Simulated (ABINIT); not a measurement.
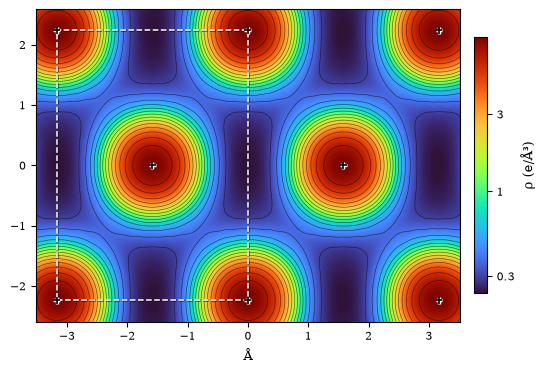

The valence electron density on a plane through atoms (crosses mark nuclei in the plane).

These are results of Kohn-Sham DFT of a periodic cell, PBEsol, JTH PAW PBE v2.0 in ABINIT, not measurements.

Candidates:
A. Fe, a = 2.89 Å, b = 2.89 Å, c = 2.89 Å, α = 90.00°, β = 90.00°, γ = 90.00°. Space group Im-3m; computed pressure about −18 GPa in this cell; spin-polarised.
B. Mo, a = 3.17 Å, b = 3.17 Å, c = 3.17 Å, α = 90.00°, β = 90.00°, γ = 90.00°. Space group Im-3m; a cell that goes back to a database of computed crystals (as listed there, or changed since), not necessarily the ambient phase; computed pressure about −11 GPa in this cell.

Which candidate gave the map?

Answer. Candidate B: Mo on the (101) plane of the conventional cell, which holds Mo. Mo–Mo (2.74 Å): ρ at the midpoint is about 0.37 e/Å³.

Wall time of the runs: PBEsol single point, 6.3 s on one thread of Arm Neoverse N1; PBEsol band structure, 61 s on one thread of Arm Neoverse V1. The times give a sense of scale, and aren't a controlled comparison. The hosts were shared with other jobs, which can slow a run.
